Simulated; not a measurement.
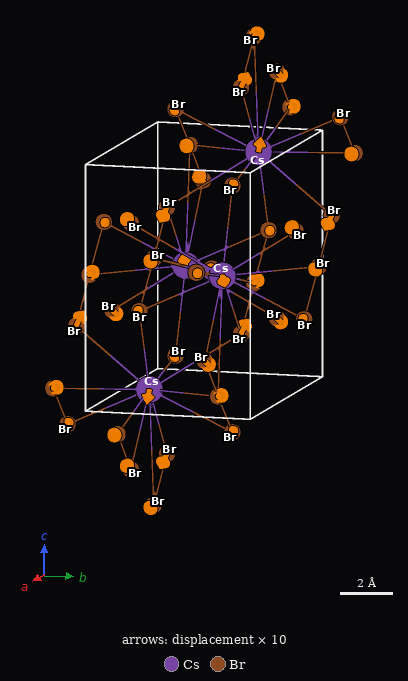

A relaxation of solid CsBr$_{3}$ (built on the database structure type). The starting structure is drawn; orange arrows show the displacements (the part carried along by the change of the cell is left out), 10 times their true length.

A ball-and-stick model of the cell of the calculation, seen slightly off an axis.

All numbers below come from an electronic-structure code, DFT, PBE, plane waves, PAW.

The input:
```yaml
crystal:
  lattice:
    - [10.0564003, 0.0, 0.0]
    - [0.0, 6.63864061, 0.0]
    - [0.0, 0.0, 9.68422586]
  atoms:
    - { symbol: Cs, position: [0.18474431, 0.25, 0.45841663] }
    - { symbol: Cs, position: [0.81525569, 0.75, 0.54158337] }
    - { symbol: Cs, position: [0.31525569, 0.75, 0.95841663] }
    - { symbol: Cs, position: [0.68474431, 0.25, 0.04158337] }
    - { symbol: Br, position: [0.82374583, 0.25, 0.38332789] }
    - { symbol: Br, position: [0.17625417, 0.75, 0.61667211] }
    - { symbol: Br, position: [0.67625417, 0.75, 0.88332789] }
    - { symbol: Br, position: [0.32374583, 0.25, 0.11667211] }
    - { symbol: Br, position: [0.62486648, 0.25, 0.5631104] }
    - { symbol: Br, position: [0.37513352, 0.75, 0.4368896] }
    - { symbol: Br, position: [0.87513352, 0.75, 0.0631104] }
    - { symbol: Br, position: [0.12486648, 0.25, 0.9368896] }
    - { symbol: Br, position: [0.4419954, 0.25, 0.73859377] }
    - { symbol: Br, position: [0.5580046, 0.75, 0.26140623] }
    - { symbol: Br, position: [0.0580046, 0.75, 0.23859377] }
    - { symbol: Br, position: [0.9419954, 0.25, 0.76140623] }
kpoints:
  mp_grid: { grid: [4, 4, 4] }
hamiltonian:
  xc: pbe
scf:
  occupations: { method: fermi_dirac, width: 0.02 }
relax:
  f_tol: 0.005
  cell: {}
```

Question: Atoms of which element are displaced furthest, and by how much?

Answer: Bromine: up to 0.12 Å, against 0.07 Å for caesium.

Question: What happened in the run?

Answer: The energy falls by 100.0 meV per cell of the calculation in 5 accepted moves (7 points after the start). Largest force component: 0.067 eV/Å at the start, 0.0038 eV/Å at the end. The pressure goes from 0.69 to 0.00 GPa. The line search rejected the trial step at point 4 of the run, counted from 0. At 1 point the geometry stayed and the basis and grid were re-selected for the new cell (energy shift of 1.5 meV per cell of the calculation at most each time). The largest moves relative to the cell, 0.12 Å, are those of Br13, Br14, Br15 and Br16. Br14 goes along [−2 0 1]. By element the largest moves are Br 0.12 Å, Cs 0.07 Å. The volume changes by +8.4 %, with a 10.056 → 10.346 Å (+2.9 %), b 6.639 → 6.918 Å (+4.2 %), c 9.684 → 9.792 Å (+1.1 %). Near-neighbour distances that change, for instance: Cs1–Br15 4.144 → 4.381 Å, Cs1–Br9 4.541 → 4.711 Å, Cs1–Br8 3.593 → 3.708 Å, Cs1–Br5 3.702 → 3.815 Å. Bond angles that change, for instance: Cs1–Br10–Cs1 119.8° → 123.9°, Cs4–Br16–Br12 90.9° → 94.3°, Cs4–Br7–Cs4 130.4° → 133.4°. The space group stays Pnma (No. 62).

Timing: the PBE relaxation behind this (16 atoms in its input) needed 22 s (wall time) on one NVIDIA H100 GPU, with 2 threads of AMD EPYC 7R13 (Zen 3). The host was shared with other jobs. The program was a development build.
